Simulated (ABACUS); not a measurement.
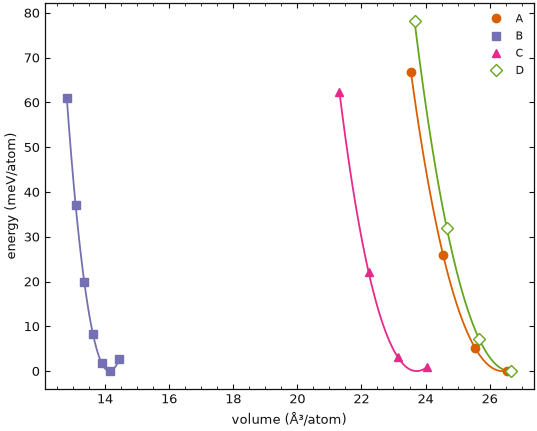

The picture above shows the energy against volume, with one curve for each compound, for AlAs, BAs, HgS and InP (all in space group F-43m (No. 216)). The labels are replaced by letters.

Calculation (ABACUS 3.10.1): DFT in plane waves or numerical atomic orbitals with pseudopotentials, spinors without magnetism; energies at scaled volumes of the given cell, shape and fractions fixed, counted from the fit's minimum, third-order Birch-Murnaghan fit. Level: PBE, spin-orbit coupling, no spin polarisation.

```
       setting                               value
   occupations                         Fermi–Dirac
smearing width                             0.05 eV
    potentials  PseudoDojo NC FR 0.4 PBE stringent
```

Q: Which letter stands for which compound?

A: A: HgS; B: BAs; C: AlAs; D: InP.

Caveats: the fit and the printed pressures don't fully agree, or the minimum lies near the end of the range (InP); home made orbitals.

Cost: 22 of the runs behind this (PBE equation of state with spin-orbit coupling; inputs of 2 atoms) took 15 s to 2 min of wall time each (median 21 s), on 4 MPI ranks of various Intel Xeon processors. The hosts were shared with other jobs, which can slow a run.
